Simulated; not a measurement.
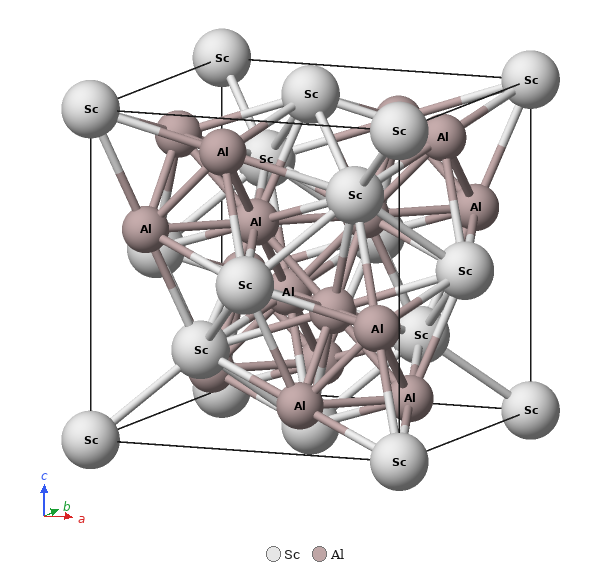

An orthographic ball-and-stick view of the structure, slightly off an axis. The lines enclose the conventional unit cell; boundary atoms appear with their images.

ScAl2, cubic Laves phase (C15, MgCu₂ type), space group Fd-3m (No. 227), a = 7.587 Å, b = 7.587 Å, c = 7.587 Å, α = 90.00°, β = 90.00°, γ = 90.00°. The initial geometry was a structure listed in the Materials Project. Earlier steps of the study may have refined or changed the cell and positions. It was the input of a calculation with the program.

This one geometry was computed with an electronic-structure code (DFT, plane waves, PAW) at three levels of theory: PBE, r2SCAN and PBEsol.

> Which level gives the highest pressure at this volume, and what does that say about its equilibrium volume?

Highest: PBE (0.0 GPa), which points to the largest equilibrium volume. Lowest, with the smallest volume: PBEsol (-2.1 GPa). Levels within 0.5 GPa of each other can't be told apart.

> How does the band gap change with the level of theory?

All levels give a metal.

> Collect the results in a table.

| level | cutoff (eV) | k-mesh of the run's cell | gap (eV) | pressure (GPa) |
| --- | --- | --- | --- | --- |
| PBE | 420 | 10×10×10 | metal | 0.0 |
| r2SCAN | 500 | 10×10×10 | metal | -1.1 |
| PBEsol | 420 | 10×10×10 | metal | -2.1 |

Gaps are taken on the k-mesh or band path of each run.

Wall-clock times with 6 atoms in the input: PBEsol single point, 32 s; PBE single point, 34 s; r2SCAN single point, 44 s. They ran on one thread of Intel Xeon 6975P-C (Granite Rapids). Launch command: `dft run input.yaml --threads 1 --pin off --max-ram 2560MiB --backend cpu --events-out ev --progress --plain --runs-dir out`. The times give a sense of scale, and aren't a controlled comparison. The hosts were shared with other jobs. The program was a development build.
